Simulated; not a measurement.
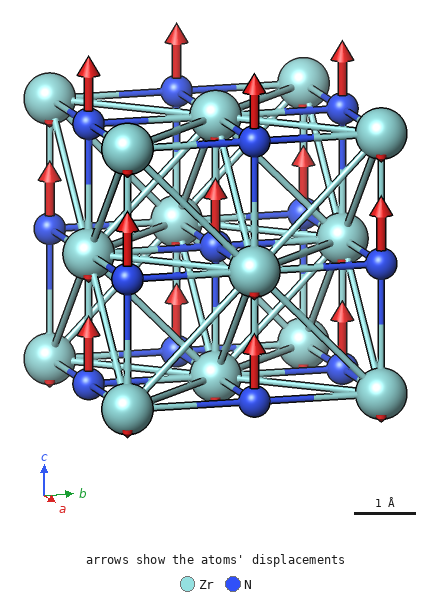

One vibrational mode of a crystal of ZrN relaxed at 25 GPa at the zone centre. Displacements are drawn as red arrows; their common scale and sign are arbitrary. Style: ball-and-stick. Shown: the conventional cell (4 times the calculation's cell), slightly off an axis. Lengths and directions refer to the drawn axes.

Level of theory: DFT LDA, scalar-relativistic, plane waves, PAW.

The input:
```yaml
crystal:
  lattice:
    - [0.0, 2.20666743, 2.20666743]
    - [2.20666743, 0.0, 2.20666743]
    - [2.20666743, 2.20666743, 0.0]
  atoms:
    - { symbol: Zr, position: [0.0, 0.0, 0.0] }
    - { symbol: "N", position: [0.5, 0.5, 0.5] }
basis:
  ecutwfc: 420
kpoints:
  mp_grid: { grid: [16, 16, 16] }
hamiltonian:
  xc: lda
scf:
  occupations: { method: fermi_dirac, width: 0.15 }
output:
  eigenvalues: true
phonons:
  method: dfpt
  eigenvectors: true
```

Launched with:
```bash
dft run input.yaml --threads 1 --pin off --max-ram 3072MiB --backend cpu --events-out ev --progress --plain --runs-dir out
```

The frequencies depend somewhat on the k-mesh and the smearing.

Describe the mode and give its frequency.

Answer. This is the T₁u mode (triply degenerate; one member of the set is drawn) at 72.7 meV, the only optical level, infrared-active by symmetry. The N sublattice moves against the Zr sublattice, along c; it stretches short N–Zr bonds (2.21 Å); the kinetic energy is shared as N 87 %, Zr 13 %. In this calculation the crystal has no gap, so free carriers would screen its infrared response.

Run time: the LDA phonon run behind this needed 29 s on one thread of Arm Neoverse V1, with a peak memory of 0.59 GiB. The host was shared, so the time is rough. The program was a development build.
